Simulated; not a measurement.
**What a change does: single-point calculation on Al**

System: Al (1 atom in the cell).
Method of run A: DFT PBEsol, scalar-relativistic, plane waves, PAW, no spin polarisation.

The structure derives from a Materials Project entry. Text and figures count atoms from 1; the logs count them from 0 in places.

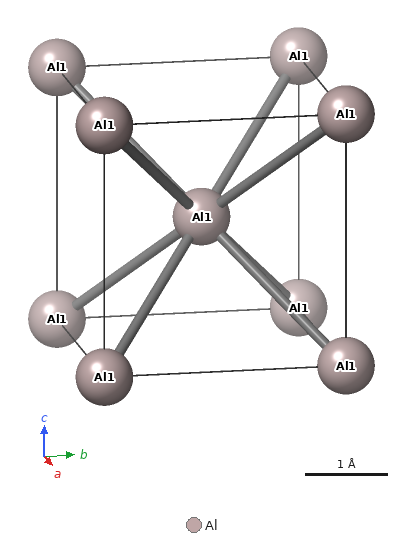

Fig. 1: The input geometry (ball-and-stick view of the cell 2 times as large as that of the calculation, set on its symmetry axes, seen slightly off an axis; atoms are numbered from 1 in the order of the input). An atom can appear more than once, as a periodic image.

Input file, run A:
```yaml
crystal:
  lattice:
    - [-1.5116577555, 1.5116577555, 1.59121869]
    - [1.5116577555, -1.5116577555, 1.59121869]
    - [1.5116577555, 1.5116577555, -1.59121869]
  atoms:
    - { symbol: Al, position: [0.0, 0.0, 0.0] }
basis:
  ecutwfc: 420
kpoints:
  mp_grid: { grid: [20, 20, 20] }
hamiltonian:
  xc: pbesol
scf:
  occupations: { method: gaussian, width: 0.15 }
output:
  forces: true
  stress: true
  eigenvalues: true
```

Launched with:
```bash
dft run input.yaml --threads 1 --pin off --max-ram 2560MiB --backend cpu --events-out ev --progress --plain --runs-dir out
```

Hardware: 1 thread of Intel Xeon @ 2.70GHz, 189 GiB of memory available, shared host.

Output, shortened to warnings, some set-up lines, iterations and results (run A):
```
Basis set: ecut = 420 eV, 289 PW (Γ), exchange–correlation on 36×36×36 points (8 copies of the dense FFT grid, shifted against one another)
Symmetry: 16 space group operations
k-points: 641 of 8000
Initial density: superposition of atomic densities (neutral atoms: chi_scale 0, normalization atom), corrected by the library's trained network
[...]
SCF iter   1: F=—  HF=-524.385190 eV  |F-HF|=—  |Δ(HF+E_count)|=         —  Δρ=5.81e-4  dr2=1.66e-5  ethr=1.77e-3  ⟨swp⟩=4.6  Hψ=33316  notcnv=0
SCF iter   2: F=—  HF=-524.385174 eV  |F-HF|=—  |Δ(HF+E_count)|=   1.54e-5  Δρ=2.91e-4  dr2=4.05e-6  ethr=5.52e-7  ⟨swp⟩=1.9  Hψ=9814  notcnv=0
SCF iter   3: F=-524.385175 eV  HF=-524.385175 eV  |F-HF|=2.31e-9  |Δ(HF+E_count)|=   6.91e-7  Δρ=4.12e-6  dr2=1.05e-9  ethr=1.35e-7  ⟨swp⟩=1.0  Hψ=3605  notcnv=0
SCF iter   4: F=-524.385175 eV  HF=-524.385175 eV  |F-HF|=3.46e-10  |Δ(HF+E_count)|=   1.43e-9  Δρ=1.45e-6  dr2=1.18e-10  ethr=3.51e-11  ⟨swp⟩=2.0  Hψ=4585  notcnv=0
SCF iter   5: F=-524.385175 eV  HF=-524.385175 eV  |F-HF|=1.36e-12  |Δ(HF+E_count)|=  3.30e-10  Δρ=1.35e-7  dr2=2.41e-12  ethr=3.92e-12  ⟨swp⟩=2.0  Hψ=4505  notcnv=0
SCF iter   6: F=-524.385175 eV  HF=-524.385175 eV  |F-HF|=1.14e-13  |Δ(HF+E_count)|=  1.14e-12  Δρ=1.71e-8  dr2=2.60e-14  ethr=1.00e-12  ⟨swp⟩=2.0  Hψ=12676  notcnv=0
SCF 1 converged in 6 iterations: F = -524.385175 eV  dr2 = 2.60e-14
SCF converged after 6 iterations
Free energy (F): -524.385175 eV
Harris-Foulkes:  -524.385175 eV  (|F-HF|=1.14e-13)
Internal energy: -524.380776 eV  (E = F + TS)
E sigma→0 (E₀):  -524.382976 eV
Entropy (-TS):   -0.004399 eV (-4.399 meV/atom)
Fermi energy:    9.268949 eV
--- Per-component energies (eV) ---
  E_band       = 13.515277
  E_kinetic    = 24.804596
  E_local      = 11.765366  (includes V_loc(G=0)·N_el)
  E_nonlocal   = 10.820570
  E_hartree    = 0.103610
  E_xc         = -40.269820
  E_vxc        = -30.249973  (∫ρ·V_xc dr)
  E_paw        = -454.949946  (= ΣΔE_a)
  E_vpaw       = -3.832500  (= ΣTr[D̂ρ^β])
  E_aug_tail   = -0.000003  (compensation charges beyond the density's cutoff)
  E_ewald      = -76.674289
  E_core_change = 0.019139  (= ΣΔE_core)
  E_smearing   = -0.004399  (= −TS)
  E_closure    = 0.000000  (closes the sum)
  Σ components = -524.385175   (vs F -524.385175, Δ=0.00e0)
--- Forces (eV/Å), atoms counted from 1 ---
  atom   1  Al     0.00000000     0.00000000     0.00000000
  max |Σ_I F_I| component: 1.97e-31 eV/Å
--- Stress (GPa, compression-positive) ---
       11.615180       0.000000       0.000000
        0.000000      11.615180       0.000000
        0.000000       0.000000      14.527543
  P = ⅓ Tr σ = 12.5860 GPa (125.860 kbar)
```

For run B the input was changed thus:
```diff
-    - [-1.5116577555, 1.5116577555, 1.59121869]
-    - [1.5116577555, -1.5116577555, 1.59121869]
-    - [1.5116577555, 1.5116577555, -1.59121869]
+    - [-1.5116577555, 1.5116577555, 1.6707796245]
+    - [1.5116577555, -1.5116577555, 1.6707796245]
+    - [1.5116577555, 1.5116577555, -1.6707796245]
```

How does run B compare with run A?

With the same functional and potentials, run B lies 56.4 meV per atom lower. The pressure goes from 12.59 to 7.02 GPa. The volume per atom goes from 14.54 to 15.27 Å³. The number of SCF iterations is the same. The plane waves at Γ go from 289 to 305.

Output, shortened to warnings, some set-up lines, iterations and results (run B):
```
Basis set: ecut = 420 eV, 305 PW (Γ), exchange–correlation on 40×40×40 points (8 copies of the dense FFT grid, shifted against one another)
Symmetry: 16 space group operations
k-points: 641 of 8000
Initial density: superposition of atomic densities (neutral atoms: chi_scale 0, normalization atom), corrected by the library's trained network
[...]
SCF iter   1: F=—  HF=-524.441542 eV  |F-HF|=—  |Δ(HF+E_count)|=         —  Δρ=5.47e-4  dr2=1.34e-5  ethr=1.77e-3  ⟨swp⟩=4.6  Hψ=33374  notcnv=0
SCF iter   2: F=—  HF=-524.441543 eV  |F-HF|=—  |Δ(HF+E_count)|=   5.53e-7  Δρ=2.75e-4  dr2=3.23e-6  ethr=4.45e-7  ⟨swp⟩=2.0  Hψ=9823  notcnv=0
SCF iter   3: F=-524.441544 eV  HF=-524.441544 eV  |F-HF|=2.11e-9  |Δ(HF+E_count)|=   1.80e-6  Δρ=6.80e-6  dr2=4.02e-9  ethr=1.08e-7  ⟨swp⟩=1.3  Hψ=3845  notcnv=0
SCF iter   4: F=-524.441544 eV  HF=-524.441544 eV  |F-HF|=3.53e-10  |Δ(HF+E_count)|=   1.32e-9  Δρ=1.47e-6  dr2=2.13e-10  ethr=1.34e-10  ⟨swp⟩=1.9  Hψ=4286  notcnv=0
SCF iter   5: F=-524.441544 eV  HF=-524.441544 eV  |F-HF|=7.96e-13  |Δ(HF+E_count)|=  3.33e-10  Δρ=6.56e-8  dr2=2.96e-13  ethr=7.10e-12  ⟨swp⟩=2.0  Hψ=4435  notcnv=0
SCF iter   6: F=-524.441544 eV  HF=-524.441544 eV  |F-HF|=2.27e-13  |Δ(HF+E_count)|=  6.82e-13  Δρ=8.38e-9  dr2=1.00e-14  ethr=1.00e-12  ⟨swp⟩=2.0  Hψ=12592  notcnv=0
SCF 1 converged in 6 iterations: F = -524.441544 eV  dr2 = 1.00e-14
SCF converged after 6 iterations
Free energy (F): -524.441544 eV
Harris-Foulkes:  -524.441544 eV  (|F-HF|=2.27e-13)
Internal energy: -524.437318 eV  (E = F + TS)
E sigma→0 (E₀):  -524.439431 eV
Entropy (-TS):   -0.004227 eV (-4.227 meV/atom)
Fermi energy:    8.699890 eV
--- Per-component energies (eV) ---
  E_band       = 12.286211
  E_kinetic    = 23.993211
  E_local      = 10.983000  (includes V_loc(G=0)·N_el)
  E_nonlocal   = 10.688432
  E_hartree    = 0.091028
  E_xc         = -39.925404
  E_vxc        = -29.812957  (∫ρ·V_xc dr)
  E_paw        = -454.854040  (= ΣΔE_a)
  E_vpaw       = -3.747527  (= ΣTr[D̂ρ^β])
  E_aug_tail   = -0.000002  (compensation charges beyond the density's cutoff)
  E_ewald      = -75.432682
  E_core_change = 0.019139  (= ΣΔE_core)
  E_smearing   = -0.004227  (= −TS)
  E_closure    = 0.000000  (closes the sum)
  Σ components = -524.441544   (vs F -524.441544, Δ=0.00e0)
--- Forces (eV/Å), atoms counted from 1 ---
  atom   1  Al     0.00000000     0.00000000     0.00000000
  max |Σ_I F_I| component: 2.62e-32 eV/Å
--- Stress (GPa, compression-positive) ---
        5.420722       0.000000      -0.000000
        0.000000       5.420722      -0.000000
        0.000000       0.000000      10.224690
  P = ⅓ Tr σ = 7.0220 GPa (70.220 kbar)
```

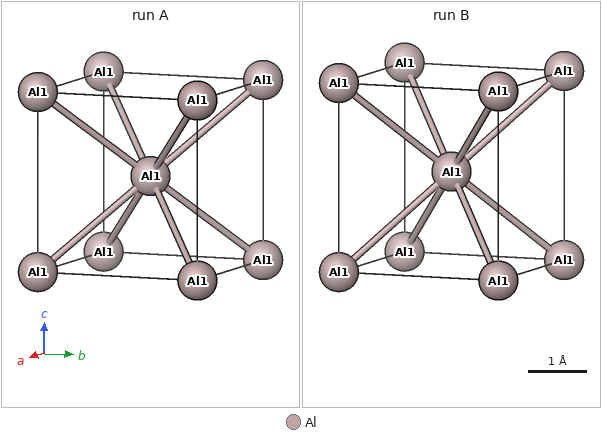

Fig. 2: The two input geometries at one scale (ball-and-stick view of the cell 2 times as large as that of the calculation, set on its symmetry axes, seen slightly off an axis). The atoms keep their places relative to the cell (all moves are under 0.005 Å). The volume changes by +5.0 %, with a = b stay at 3.023 Å, c 3.182 → 3.342 Å (+5.0 %). Among the contacts that change: Al1–Al1 2.665 → 2.713 Å.

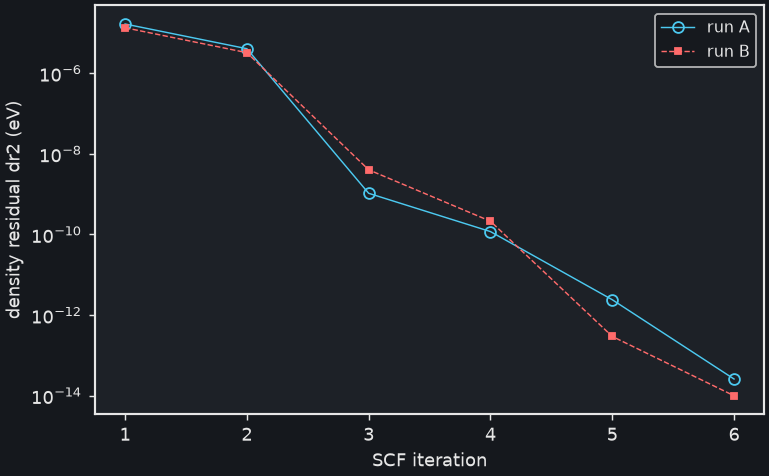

Fig. 3: Convergence of the two runs: density residual dr2 against the SCF iteration. Run A takes 6 iterations in all, and run B takes 6.

The two runs side by side:

```csv
quantity,run A,run B
outcome,converged,converged
free energy per atom (eV),−524.3852,−524.4415
"energy per atom, smearing taken to zero (eV)",−524.3830,−524.4394
gap on the mesh (eV),0.00,0.00
pressure (GPa),12.59,7.02
volume per atom (Å³),14.54,15.27
largest force (eV/Å),0.000,0.000
SCF iterations,6,6
irreducible k-points,641,641
plane waves at Γ,289,305
wall time (shared host),2.8 s,2.9 s
```

For run A: The cell is under a pressure of 12.6 GPa at this level, so it is not at its volume of zero pressure.
